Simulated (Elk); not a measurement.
A periodic structure is given below.

```cif
data_structure
_symmetry_space_group_name_H-M 'F m -3 m'
_symmetry_Int_Tables_number 225
_cell_length_a 5.3260
_cell_length_b 5.3260
_cell_length_c 5.3260
_cell_angle_alpha 90.000
_cell_angle_beta 90.000
_cell_angle_gamma 90.000
_cell_volume 151.08
loop_
_atom_site_label
_atom_site_type_symbol
_atom_site_symmetry_multiplicity
_atom_site_Wyckoff_symbol
_atom_site_fract_x
_atom_site_fract_y
_atom_site_fract_z
_atom_site_occupancy
La1 La 4 a 0.00000 0.00000 0.00000 1
```

> Before looking at a picture, describe the arrangement of atoms.

The element is lanthanum. The space group is Fm-3m (No. 225); the lattice is face-centred cubic. In terms of structure types, this is face-centred cubic (Cu type). The cell holds four atoms. About every La there are twelve La in a cuboctahedral arrangement at 3.77 Å. The bonds build a three-dimensional framework.

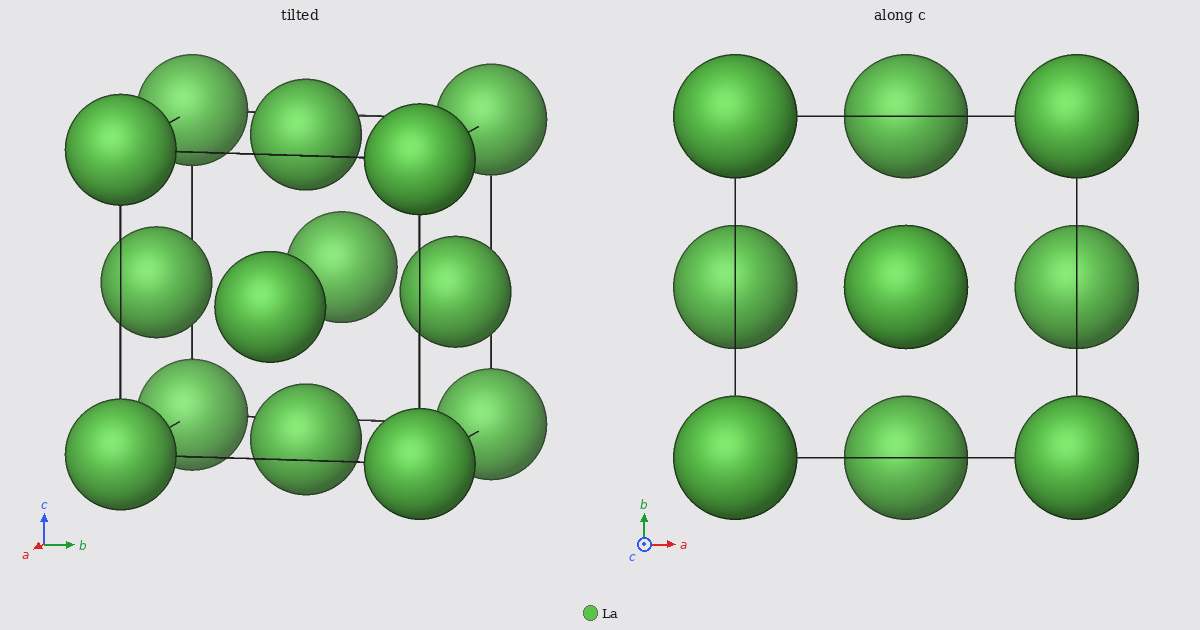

Drawn in the spheres-only manner and seen slightly off an axis and along the c axis. Lines trace the edges of the conventional unit cell. Colours: lanthanum green.

Its origin is a structure as deposited in the Crystallography Open Database. The cell was then strained or its atoms displaced on purpose. It was run through Elk as a DFT input.

Time and hardware: the Elk run behind this needed 7.4 s (wall time) on one thread of Arm Neoverse N1. Command: `OMP_NUM_THREADS=1 elk`. The host was shared, so the time is rough.
